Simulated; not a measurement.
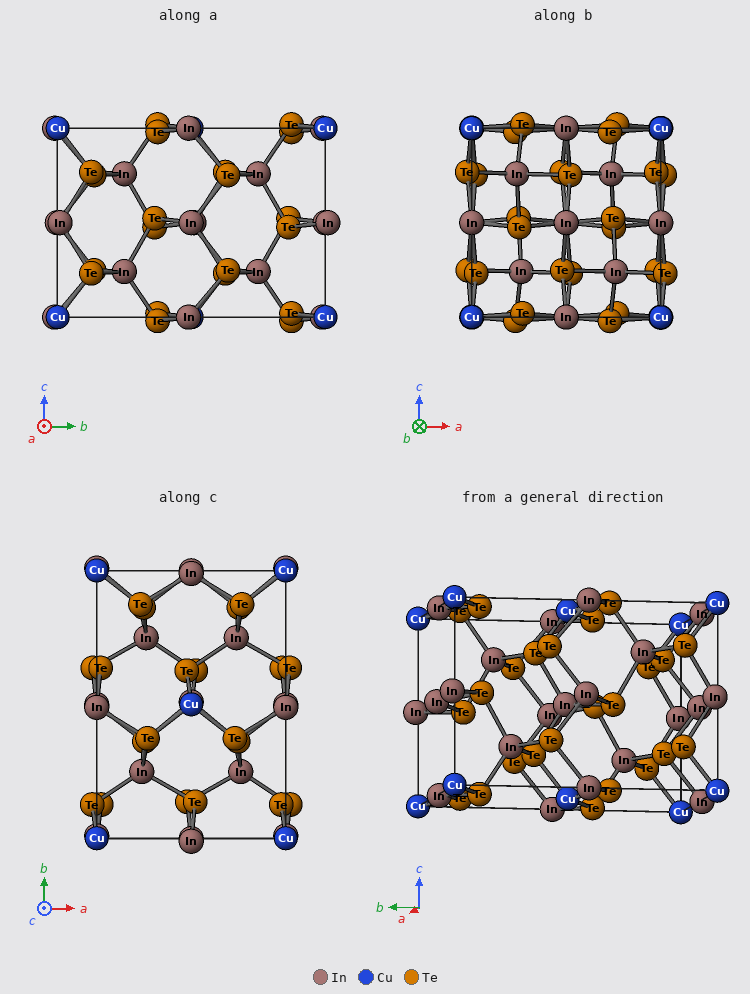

This ball-and-stick model is shown along the a axis, along the b axis, along the c axis and from a general direction. The parallelepiped is the conventional unit cell.

The cell is given by a = 8.843 Å, b = 12.527 Å, c = 8.837 Å, α = 90.00°, β = 90.07°, γ = 90.00°.

Bonds shown: Cu–Te up to 3.27 Å, In–Te up to 3.53 Å (cut-off distances).

> Work out the formula from the picture.

In5CuTe8. The cell holds 10 In, 2 Cu, 16 Te, counting shared atoms by their share.

> What are the crystal system and the lattice centring?

Base-centred monoclinic.

> How is In coordinated?

Four Te in a distorted tetrahedral arrangement at about 2.8 to 2.9 Å.

> What kind of network do the bonds form?

The bonds build a three-dimensional framework.

Starting structure: a structure listed in the Materials Project. Earlier steps of the study may have refined or changed the cell and positions. A calculation with the program used it as input.

The r2SCAN single point behind this (14 atoms in its input) took 17 s of wall time on one NVIDIA H100 GPU, with 2 threads of AMD EPYC 7R13 (Zen 3). The host was shared with other jobs. The program was a development build.
